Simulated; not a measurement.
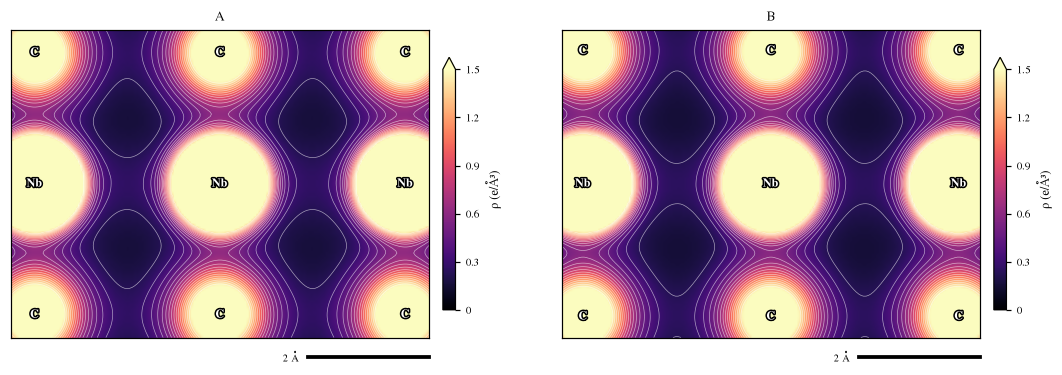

NbC. The valence charge density (pseudo) of two cells that differ in size, on the (011̄) plane of each (indices in the axes of the calculation cell), at one length scale and on one colour scale; one has 10.2 and the other 10.6 Å³ an atom.

Theory: DFT, PBEsol, PAW with the program's default frozen-core files, scalar-relativistic.

The density is the valence pseudo-density of a PAW calculation; it isn't the true density close to the nuclei.

The larger cell:

```yaml
crystal:
  lattice:
    - [0.00000, 2.20000, 2.20000]
    - [2.20000, 0.00000, 2.20000]
    - [2.20000, 2.20000, 0.00000]
  atoms:
    - { symbol: Nb, position: [0.00000, 0.00000, 0.00000] }
    - { symbol: C, position: [0.50000, 0.50000, 0.50000] }
```

The smaller cell: a = 3.069 Å, b = 3.069 Å, c = 3.069 Å, α = 60.00°, β = 60.00°, γ = 60.00°.

### Which is the denser cell? Describe the effect of the change.

Panel A is the smaller cell, by 4 % in volume. From the larger cell to the smaller, the shortest Nb–C contact goes from 2.20 to 2.17 Å, and the density at its midpoint from 0.6 to 0.64 e/Å³; the pressure goes from 12 to 28 GPa.

Time and hardware: of two timed runs behind this (inputs of 2 atoms), the shorter took 2.2 s of wall time and the longer 11 s, on one thread of AMD EPYC 9R45 (Zen 5). Launch command: `dft run input.yaml --threads 1 --pin off --max-ram 3072MiB --backend cpu --events-out ev --progress --plain --runs-dir out`. The hosts were shared, so the times are rough. The program was a development build.
